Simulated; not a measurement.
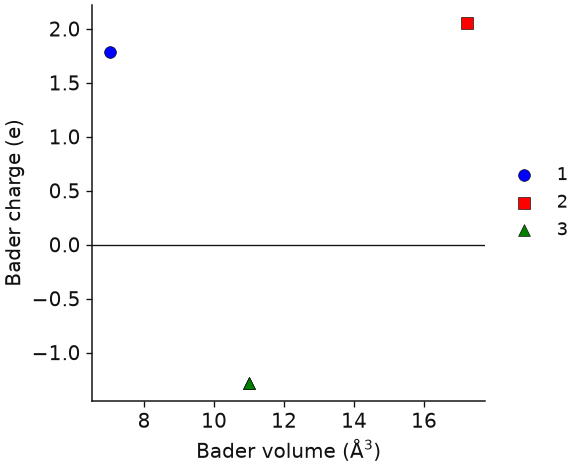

Bader charges of the atoms (positive: electrons lost), against the volumes of their basins.

Structure: CeCrO₃, space group Pm-3m, 5 atoms in the cell, a database entry, rescaled.

Level of theory: DFT with PBE, PAW plane waves, Ueff = 5.64 eV on Ce f; Ueff = 2.67 eV on Cr d, spin-polarised, 6×6×6 k mesh, 420 eV cutoff.

Which number is which element?

Answer. 1 is Cr; 2 is Ce; 3 is O. The Bader charges are Ce +2.06 e, Cr +1.79 e and O −1.28 e.

The run may have settled in a state above the lowest, so this need not be the ground state.

Cost: the run behind this (5 atoms in its input) took 2.2 min (wall time) on one thread (processor not recorded). The program was a development build.
